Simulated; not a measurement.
Al23FeP24: several calculations on one system

Part 1: Relaxation

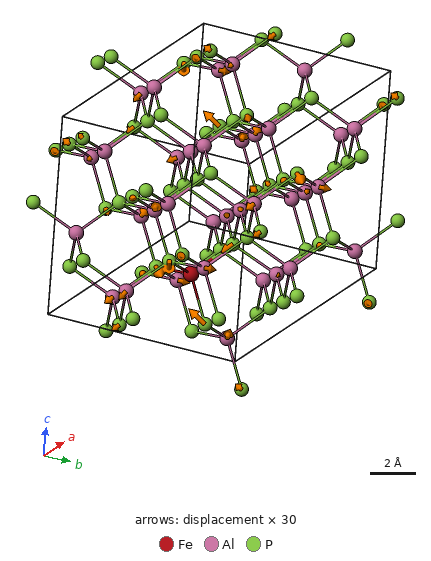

A relaxation of a defect cell of composition Al23FeP24 (cell charge +1). The starting structure is drawn; orange arrows show the displacements, 30 times their true length.

The picture is a ball-and-stick view of the cell of the calculation, seen from a free direction.

Case: Fe on a Al site (b), charge +1, atoms relaxed at the host's cell.

Level of theory: DFT PBE, scalar-relativistic, plane waves, PAW. Set-up: plane-wave cutoff 420 eV; k-point mesh 2 × 2 × 2; occupations gaussian; smearing width 0.01 eV; mesh shifted by (0.5, 0.5, 0.5); collinear spin; atoms relaxed in a fixed cell; force threshold 0.025 eV/Å; at most 45 steps.

Atoms of which element are displaced furthest, and by how much?

Answer. Phosphorus: up to 0.035 Å, against 0.021 Å for aluminium.

What happened in the run?

Answer. Over 2 accepted moves (3 points after the start) the energy falls by 36.1 meV per cell of the calculation. Largest force component: 0.29 eV/Å at the start, 0.018 eV/Å at the end. 1 step only repeated the SCF at the same geometry. The largest moves, 0.035 Å, are those of P atoms. Largest moves by element: P 0.035 Å, Al 0.021 Å, Fe 0.006 Å. The cell stays as it was. Among the contacts that change: Fe–P 2.343 → 2.313 Å, Al–P 2.387 → 2.415 Å, Al–P 2.394 → 2.384 Å. The run took 61 s on 4 threads of Intel(R) Xeon(R) Platinum 8559C (Emerald Rapids), with other jobs on the host, peak memory 3.1 GiB.

Limits of the set-up: the cell is charged, on a uniform background, and energies carry no finite-size correction.

Part 2: Relaxation

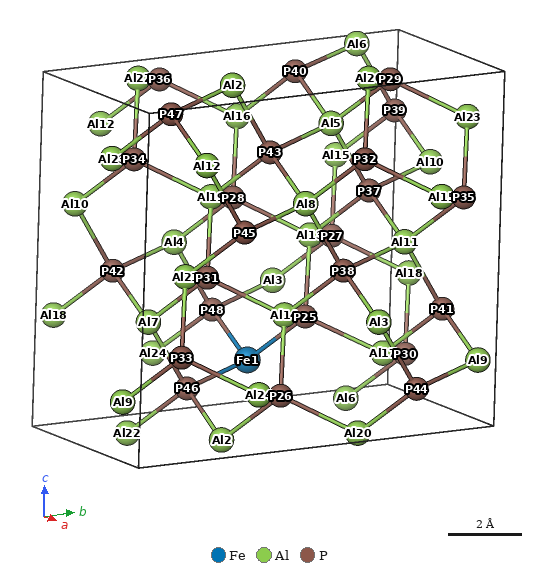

A defect cell of composition Al23FeP24 (cell charge −1), before the relaxation. Style: ball-and-stick. Shown: the cell of the calculation, slightly off an axis.

Case: Fe on a Al site (b), charge -1, atoms relaxed at the host's cell.

The calculation used DFT PBE, scalar-relativistic, plane waves, PAW.

Set-up: plane-wave cutoff 420 eV; k-point mesh 2 × 2 × 2; occupations gaussian; smearing width 0.01 eV; mesh shifted by (0.5, 0.5, 0.5); collinear spin; atoms relaxed in a fixed cell; force threshold 0.025 eV/Å; at most 45 steps.

```xyz
48
Lattice="-3.8876 6.7336 6.3808 -3.8876 -6.7336 6.3808 7.7752 0.0000 6.3808" Properties=species:S:1:pos:R:3 pbc="T T T"
Fe   -1.9438   -1.1223    6.3896
Al   -3.8817    2.2378    6.3818
Al   -0.0042   -4.4806    6.3790
Al    1.9351   -1.1240    6.3818
Al    1.9533   -1.1228   12.7599
Al   -3.8848   -4.4806    6.3818
Al   -0.0052    2.2366    6.3790
Al    0.0007    2.2452   12.7617
Al   -1.9448    5.6115    6.3809
Al    3.8879    2.2436    6.3809
Al   -1.9438   -1.1223   12.7627
Al    5.8314   -1.1223    6.3818
Al   -0.0042   -2.2422    9.5663
Al   -1.9437    1.1175    9.5663
Al    1.9442   -5.6099    9.5708
Al    3.8897   -2.2434    9.5805
Al   -3.8835   -2.2421    9.5663
Al   -1.9431   -5.6100    9.5705
Al    1.9423    1.1223    9.5705
Al   -5.8307    1.1210    9.5705
Al   -0.0014    4.4886    9.5708
Al   -1.9439    1.1199    3.1996
Al    3.8887    4.4880    9.5708
Al   -0.0020   -2.2432    3.1996
P    -1.9438   -1.1223    8.7321
P    -3.8870    2.2453    8.7756
P     0.0003   -4.4878    8.7711
P     1.9442   -1.1232    8.7756
P     1.9447   -1.1231   15.1519
P    -3.8886   -4.4889    8.7756
P    -0.0012    2.2441    8.7711
P     0.0011    2.2457   15.1559
P    -1.9454    5.6117    8.7751
P     3.8881    2.2430    8.7751
P    -1.9438   -1.1223   15.1549
P     5.8314   -1.1223    8.7708
P     0.0018   -2.2439   11.9620
P    -1.9453    1.1235   11.9620
P     1.9458   -5.6092   11.9625
P     3.9193   -2.2266   11.9770
P    -3.8879   -2.2464   11.9620
P     1.9430    1.1207    5.5820
P     1.9456    1.1223   11.9629
P    -5.8324    1.1237   11.9629
P    -0.0028    4.4897   11.9625
P    -1.9442    1.0859    5.5962
P     3.8884    4.4862   11.9625
P    -0.0313   -2.2260    5.5962
```

Q: What does the optimiser find from here?

A: The energy falls by 47.5 meV per cell of the calculation in 2 geometry steps. The largest force component goes from 0.32 to 0.019 eV/Å. The largest moves, 0.028 Å, are those of Al2, Al4 and Al6. Al6 goes along [1 −2 −1]. By element the largest moves are Al 0.028 Å, P 0.010 Å, Fe 0.003 Å. The cell doesn't change. Some distances before and after: Al13–P25 2.390 → 2.364 Å, Al16–P40 2.397 → 2.375 Å, Al13–P27 2.382 → 2.392 Å, Al11–P35 2.392 → 2.398 Å. The run took 55 s on 4 threads of Intel(R) Xeon(R) Platinum 8559C (Emerald Rapids), with other jobs on the host, peak memory 3.1 GiB.

Step by step:

```tsv
step	E − E(0), meV/atom	largest force component, eV/Å
0	0.00	0.3239
1	-0.96	0.0805
2	-0.99	0.0188
```

Limits of the set-up: the cell is charged, on a uniform background, and energies carry no finite-size correction.

Part 3: Defect

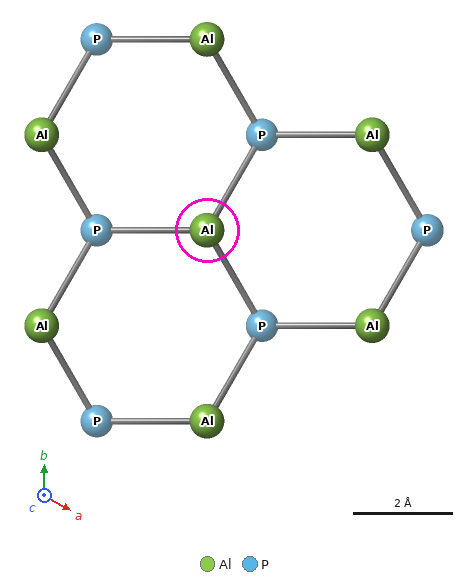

Perfect AlP. The picture is a ball-and-stick view of the atoms within 4.6 Å of one point, in a slice 3.4 Å thick across the line of sight, seen along the c axis.

Level of theory: DFT PBE, scalar-relativistic, plane waves, PAW. (plane-wave cutoff 420 eV; k-point mesh 2 × 2 × 2; occupations gaussian; smearing width 0.01 eV; mesh shifted by (0.5, 0.5, 0.5); collinear spin) The cell is small and the k-mesh coarse, so the numbers are rough. A uniform background neutralises the charged cell. The axes drawn are those of the host's conventional cell.

An aluminium atom is replaced by iron at the ringed place, in charge state +1. The supercell has 48 sites, and the atoms are relaxed at the host's cell.

How do the neighbours respond?

Answer. In the host the Al atom has 4 P at 2.38 to 2.39 Å; the Fe atom ends with 4 P at 2.31 to 2.32 Å. Of the host's atoms, a phosphorus atom moves furthest from its site, by 0.07 Å.

The relaxed defect, seen from the same direction:

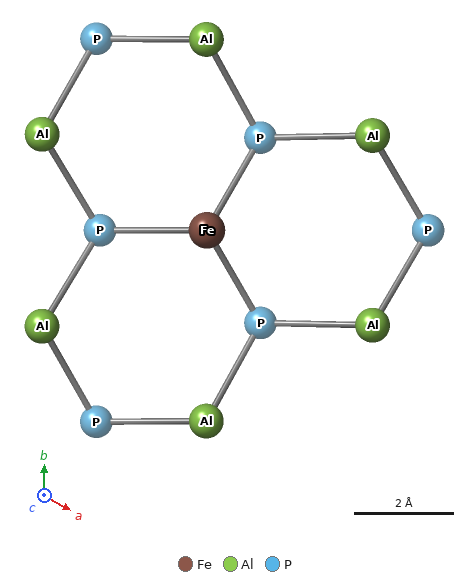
